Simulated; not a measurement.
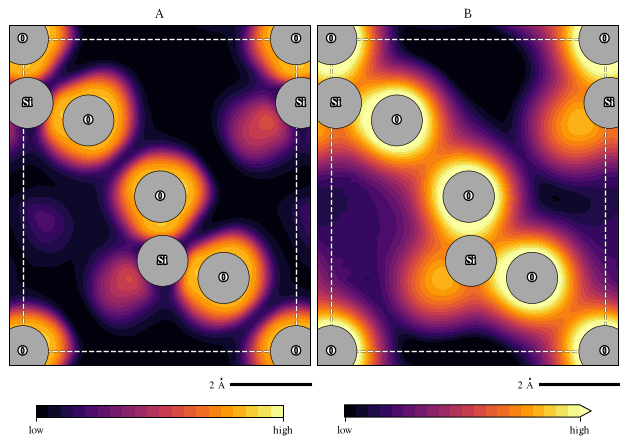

NaSi6O12 (cell with a defect): 2 fields on the (101) plane of the calculation cell, with unlabelled colour scales. Grey discs cover the atomic cores.

PAW files of the earlier set (soft_1); the program warned that a starting moment wasn't kept; spin-polarised, but the moments vanished.

Computed with DFT PBE, scalar-relativistic, plane waves, PAW.

Which field does each panel show? The fields are: electron localisation function and valence pseudo-density.

Answer. Panel A: electron localisation function. Panel B: valence pseudo-density. From the grid: Si–O (1.64 Å): ρ is about 1.2 e/Å³ halfway; the ELF peaks at about 0.85 between the atoms: a shared but strongly polarised pair.

Cost: the PBE relaxation behind this (19 atoms in its input) needed 4 min (wall time) on 2 threads of Arm Neoverse N1, with a peak memory of 0.71 GiB. The host was shared, and the program was a development build.
